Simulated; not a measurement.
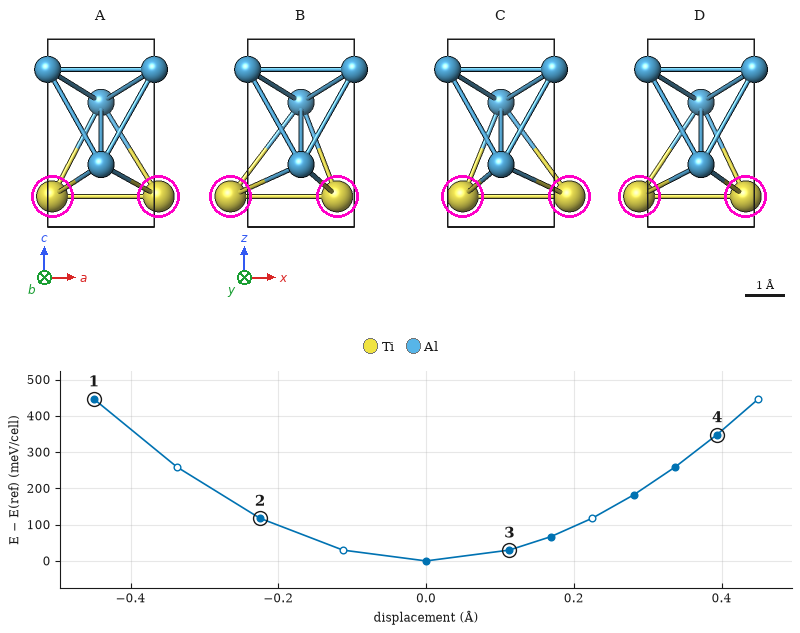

A crystal of TiAl3 (Pmm2): the Ti atom (one in each cell of 4 atoms) is moved along Cartesian [1 0 0], all else fixed. The frames are shuffled; the numbered points of the plot belong to them. Hollow markers are points alike by symmetry, not computed again. A ball-and-stick model of the cell of the calculation, seen along the b axis. The ringed atoms are those of the scanned coordinate.

All numbers below come from an electronic-structure code, DFT PBEsol, scalar-relativistic, plane waves, PAW. Settings: plane-wave cutoff 420 eV; k-point mesh 18 × 10 × 10; occupations gaussian; smearing width 0.15 eV; no spin polarisation. Energies (free energies at the smearing named) are counted from the relaxed crystal.

Q: Which frame belongs to which numbered point?

A: Point 1 is frame B (the displacement −0.45 Å, 447 meV/cell); 2 is frame D (the displacement −0.225 Å, 118 meV/cell); 3 is frame A (the displacement 0.1125 Å, 30 meV/cell); 4 is frame C (the displacement 0.3938 Å, 348 meV/cell). Of the computed points the lowest is at the displacement 0.00 Å, 0 meV/cell. At the ends of the scan the energy is 447 meV/cell (−0.45 Å) and 447 meV/cell (0.45 Å). A fit over the points gives a curvature at zero of about 4.7 eV/Å². The well is symmetric. At the highest point the shortest interatomic distance is 2.62 Å, against 2.78 Å in the reference. The distortion takes the space group from Pmm2 to Pm.

Timing: 8 of the runs behind this (PBEsol single point; inputs of 4 atoms) needed 28 to 47 s of wall time each (median 42 s), on one thread of Intel Xeon Platinum 8488C (Sapphire Rapids). Launch command: `dft run input.yaml --threads 1 --pin off --max-ram 2560MiB --backend cpu --events-out ev --progress --plain --runs-dir out`. The hosts were shared with other jobs. The program was a development build.
